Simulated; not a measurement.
EuIn₂Au

Input

```
crystal:
  lattice:
    - [2.34827579, -5.54586388, 0.0]
    - [2.34827579, 5.54586388, 0.0]
    - [0.0, 0.0, 7.56003335]
  atoms:
    - { symbol: Eu, position: [0.92407, 0.07593, 0.75], spin: 7.45 }
    - { symbol: Eu, position: [0.07593, 0.92407, 0.25], spin: 7.45 }
    - { symbol: In, position: [0.63636, 0.36364, 0.55237] }
    - { symbol: In, position: [0.36364, 0.63636, 0.05237] }
    - { symbol: In, position: [0.36364, 0.63636, 0.44763] }
    - { symbol: In, position: [0.63636, 0.36364, 0.94763] }
    - { symbol: Au, position: [0.21054, 0.78946, 0.75] }
    - { symbol: Au, position: [0.78946, 0.21054, 0.25] }
basis:
  ecutwfc: 420
kpoints:
  mp_grid: { grid: [8, 8, 4] }
hamiltonian:
  xc: pbe
scf:
  occupations: { method: gaussian, width: 0.05 }
  lower_state_search: "off"
output:
  forces: true
  stress: true
  eigenvalues: true
  populations: true
  hubbard: { sites: [{ species: Eu, l: f }] }
  write_density: true
  write_potential: true
  elf: true
  volumetric_format: npy
magnetization:
  spin_polarized: true
relax:
  adjacent_minimum: "off"
  f_tol: 0.005
  max_steps: 80
  cell: { stress_tol: 0.05 }
```

Command:

```sh
dft run input.yaml --threads 8 --pin off --max-ram 14336MiB --backend cpu --events-out ev --progress --plain --runs-dir out
```

Below, planes, directions and counts refer to the conventional cell (a = 4.72 Å, b = 11.16 Å, c = 7.65 Å, α = 90.00°, β = 90.00°, γ = 90.00°).

The fields are those of the run's last geometry, not of the input's.

Space group Cmcm; no Hubbard U on the f states and no spin–orbit coupling; spin-polarised.

Computed with DFT PBE, scalar-relativistic, plane waves, PAW.

**What will maps of the valence pseudo-density, electron localisation function and spin density show?**

In–Au (2.88 Å): ρ is about 0.28 e/Å³ halfway; the ELF is about 0.30 at the midpoint (no localised pair shows between them).
In–In (3.05 Å): the density is about 0.19 e/Å³ at the midpoint; the ELF is about 0.30 at the midpoint; no shared electron pair shows on this line.
Eu–Au (3.20 Å): ρ is about 0.17 e/Å³ halfway; the ELF is about 0.20 at the midpoint; no localised pair shows between them.
In–In (3.12 Å): ρ is about 0.2 e/Å³ halfway; the ELF is about 0.45 at the midpoint.
The largest spin moments sit on Eu: +6.8 μB (×4) in one cell of 16 atoms: parallel moments (a ferromagnetic arrangement) in this solution. The cell of the calculation (8 atoms) carries 14.0 μB of net spin moment.

**Metal or insulator at this level of theory?**

It is metallic or semimetallic at this level of theory: no gap opens.

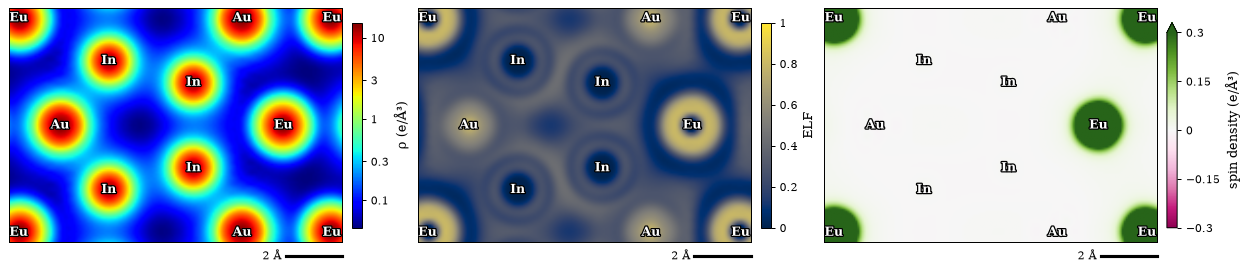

Computed valence pseudo-density, electron localisation function and spin density on the (100) plane of the conventional cell, in this order. 

Core electrons are frozen (PAW), and the valence fields are smoothed inside the atomic spheres.

The PBE cell relaxation behind this (8 atoms in its input) took 62 s of wall time on 8 threads of Intel Xeon 6975P-C (Granite Rapids), with a peak memory of 2.1 GiB. The host was shared with other jobs. The program was a development build.
